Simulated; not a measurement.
# C₁₇O: single-point calculation (part 1 of 2)

The run: single-point calculation of C₁₇O (slab, 18 atoms in the cell). Method and program: DFT PBE+D3(BJ), scalar-relativistic, plane waves, PAW, PAW set soft_1, no spin polarisation.

The structure derives from a Materials Project entry. Figures and captions count atoms from 1; the log counts them from 0 in places.

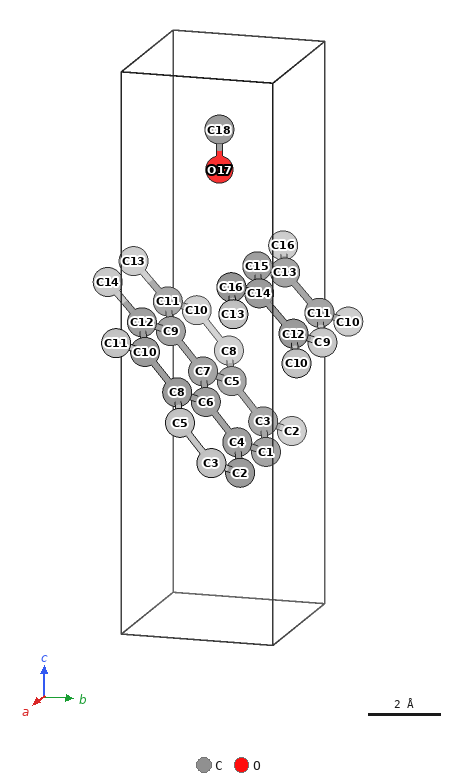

*The structure (ball-and-stick view of the cell of the calculation, with the vacuum cut short, seen slightly off an axis; neighbours outside the cell are drawn fainter; atoms are numbered from 1 in the order of the input). An atom can appear more than once, as a periodic image.*

Near neighbours in the periodic cell (some may lie outside the picture): C has 2 C at 1.38 to 1.42 Å; C has 3 C at 1.38 to 1.47 Å; O has 1 C at 1.15 Å; C has 1 O at 1.15 Å.

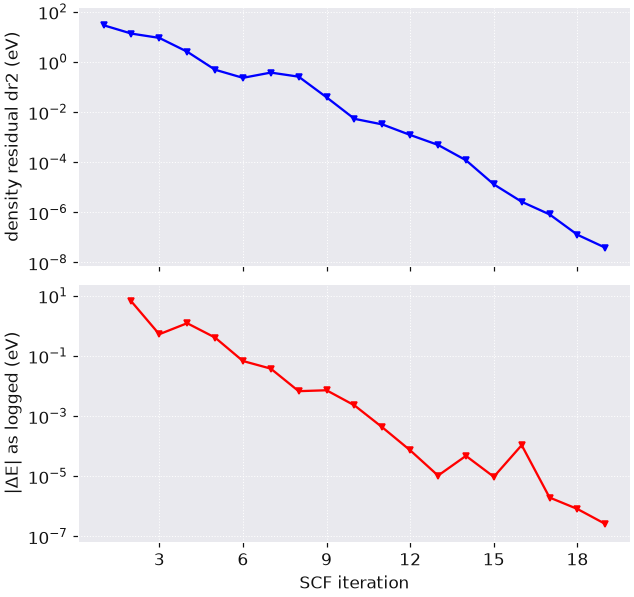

*Convergence of the self-consistent field: density residual dr2 and size of the energy change against the SCF iteration.*

The residual falls almost steadily, with no more than small rises.

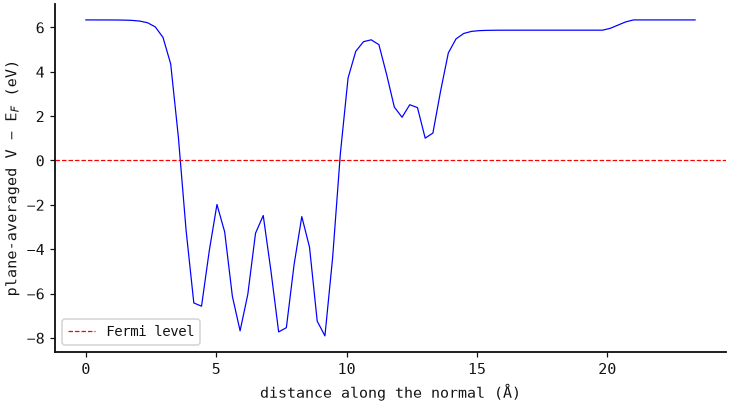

*Plane average of the electrostatic potential energy of an electron across the cell, from the Fermi level.*

The vacuum level lies 5.88 eV above the Fermi level on the upper side and 6.34 eV on the lower.

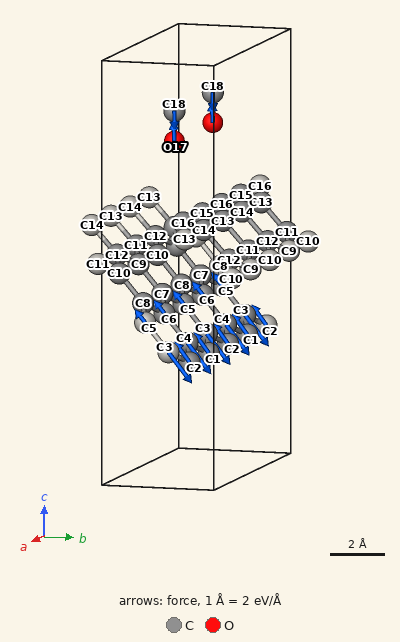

*Forces on the atoms as blue arrows (ball-and-stick view of the 2 × 1 repeat of the cell, with the vacuum cut short, seen slightly off an axis; neighbours outside the cell are drawn fainter; atoms are numbered from 1 in the order of the input); the smallest are left out.*

The largest act on C3, C4 (2.97 eV/Å); C1, C2 (1.96 eV/Å); O17 (1.58 eV/Å); C18 (1.51 eV/Å), among others. The geometry is not a stationary point of this energy.

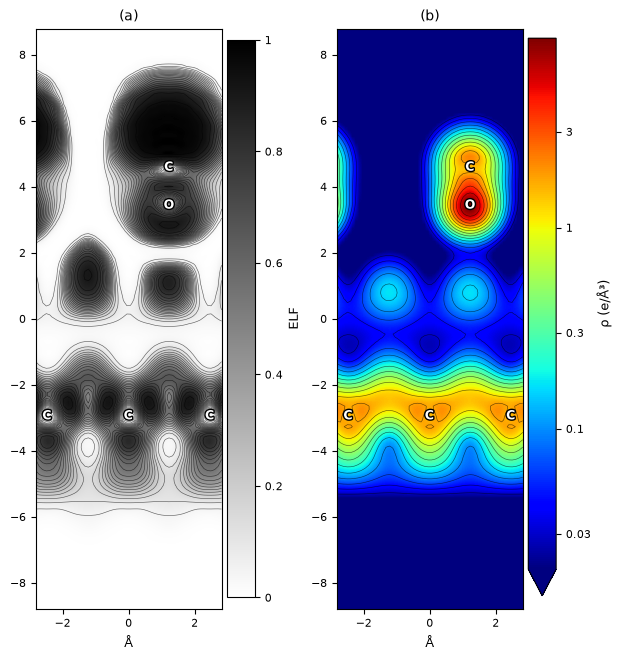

*(a) electron localisation function; (b) valence pseudo-density on the (010) plane of the calculation cell, a cut from vacuum to vacuum.*

Atoms in the plane: C and O. C–O (1.15 Å): ρ is about 4 e/Å³ halfway; the ELF peaks at about 0.85 between the atoms (inside overlapping PAW spheres, so only a guide) (a double or triple bond). The density dies away to nearly zero in the vacuum. The plotted fields are those of the smooth pseudo-waves, so they aren't physical inside the PAW spheres.

These pictures come from the run below.

Input file
```yaml
crystal:
  lattice:
    - [4.9298867171, 0.0, 0.0]
    - [-0.0081547491, 4.4132984231, 0.0]
    - [0.0, 0.0, 23.6650391378]
  atoms:
    - { symbol: C, position: [0.3745684083, 0.7405378938, 0.1690257082] }
    - { symbol: C, position: [0.8745684082, 0.7405378938, 0.1690257082] }
    - { symbol: C, position: [0.124397409, 0.6365956393, 0.1920113721] }
    - { symbol: C, position: [0.624397409, 0.6365956393, 0.1920113721] }
    - { symbol: C, position: [0.1240513168, 0.4291046604, 0.2380452023] }
    - { symbol: C, position: [0.6240513168, 0.4291046604, 0.2380452023] }
    - { symbol: C, position: [0.3738803176, 0.3251624058, 0.2610308662] }
    - { symbol: C, position: [0.8738803176, 0.3251624058, 0.2610308662] }
    - { symbol: C, position: [0.3735338579, 0.1126520035, 0.3070664097] }
    - { symbol: C, position: [0.8735338579, 0.1126520035, 0.3070664097] }
    - { symbol: C, position: [0.123363838, 0.0072948125, 0.3289983306] }
    - { symbol: C, position: [0.623363838, 0.0072948125, 0.3289983306] }
    - { symbol: C, position: [0.1229920159, 0.7810468122, 0.3748119352] }
    - { symbol: C, position: [0.6229920159, 0.7810468122, 0.3748119352] }
    - { symbol: C, position: [0.3728273259, 0.682679341, 0.3936202718] }
    - { symbol: C, position: [0.8728273259, 0.682679341, 0.3936202718] }
    - { symbol: O, position: [0.3728273259, 1.432679341, 0.5077126248] }
    - { symbol: C, position: [0.3728273259, 1.432679341, 0.556307516] }
basis:
  ecutwfc: 420
kpoints:
  mp_grid: { grid: [6, 6, 1] }
hamiltonian:
  xc: pbe
  pseudopotentials: { kind: paw, paw: { folder: soft_1 } }
  dispersion: d3bj
scf:
  occupations: { method: gaussian, width: 0.05 }
output:
  forces: true
  eigenvalues: true
  write_density: true
  write_potential: true
  elf: true
  volumetric_format: npy
efield:
  axis: 3
  dipole_correction: true
  ramp_width: 0.04
```

Launched with:
```bash
dft run input.yaml --threads 1 --pin off --max-ram 3072MiB --backend cpu --events-out ev --progress --plain --runs-dir out
```

What the program printed
```
Engine: dft, x86_64-unknown-linux-gnu
Pseudopotentials: kind: paw
Pseudopotential: C, paw, valence charge 4, recommended cutoff 420 eV (normal), [file]
Pseudopotential: O, paw, valence charge 6, recommended cutoff 420 eV (normal), [file]
Functional definition: PBE
  parameter kappa = 0.804
  parameter beta = 0.06672455060314922
  exchange = pbe_x(kappa = kappa, mu = beta*pi^2/3)
  correlation = pbe_c(beta = beta)
Crystal: 18 atoms, lattice volume = 514.882 Å³
Basis set: ecut = 420 eV, 10025 PW (Γ), exchange–correlation on 72×60×320 points (8 copies of the dense FFT grid, shifted against one another)
Bands: 55, of which v1, the nominal top of the filled ones, is band 37 counted from 1 (36 counted from 0)
Symmetry: 1 space group operations
Space group: P1 (ITA 1), of the structure as read, at distance tolerance 8.0e-5 Å
k-points: 20 of 36 (time reversal used)
Non-local potential: C, projectors of the file, l = 0: 2, l = 1: 2, l = 2: 1
Non-local potential: O, projectors of the file, l = 0: 2, l = 1: 2, l = 2: 1
PAW form: soft (Blöchl's): semilocal exchange-correlation on the pseudo side does not see the compensation charge
PAW one-centre angular grid: C, 110 points (default); XC on 64 Gauss nodes
PAW one-centre angular grid: O, 110 points (default); XC on 64 Gauss nodes
Initial wavefunctions: pseudopotential atomic-orbital guess
Functional: x = pbe(κ = 0.804, μ = 0.2195149727645171), c = pbe(β = 0.06672455060314922)
```

Cost: a run of the PBE+D3(BJ) single point behind this (18 atoms in its input) needed 2 min (wall time) on one thread of Arm Neoverse V2, with a peak memory of 0.76 GiB. The host was shared with other jobs. The program was a development build.
